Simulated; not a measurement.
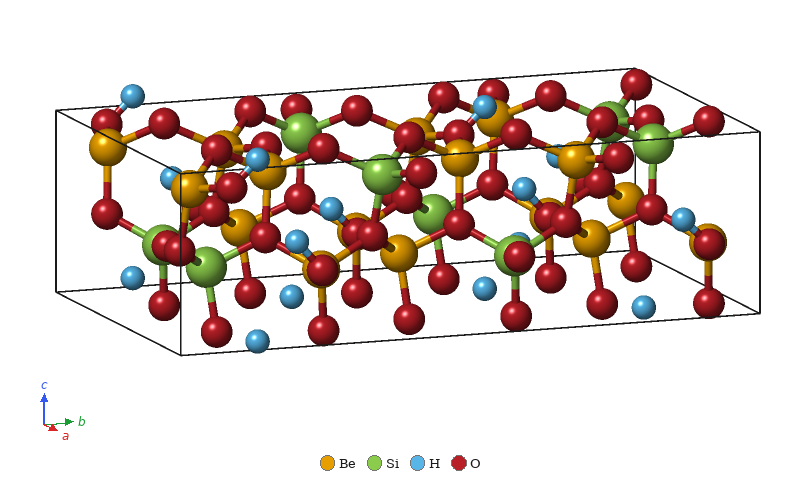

This ball-and-stick model is shown slightly off an axis. The edges of the conventional unit cell are marked.

Cell: a = 8.713 Å, b = 15.268 Å, c = 4.568 Å, α = 90.00°, β = 90.00°, γ = 90.00°.

The composition is Be$_{4}$Si$_{2}$H$_{2}$O$_{9}$.

Question: What lattice type does the structure have?

Answer: Base-centred orthorhombic.

Question: What is Si bonded to?

Answer: Four O in a tetrahedral arrangement at about 1.6 Å.

Question: How many neighbours does Be have, and of what kind?

Answer: Each Be has four O in a tetrahedral arrangement at about 1.6 Å.

The structure comes from a structure as deposited in the Crystallography Open Database. Earlier steps of the study may have refined or changed the cell and positions. It was run through an electronic-structure code as a DFT input.

At this level of theory the cell isn't at rest (compressed, at 4 GPa and force components up to 1.3 eV/Å), so its distances can differ from those at equilibrium, the more so the softer the solid.

A run of the calculation behind this (34 atoms in its input) took 47 s of wall time on one thread of Intel Xeon Platinum 8488C (Sapphire Rapids). The host was shared with other jobs. The program was a development build.
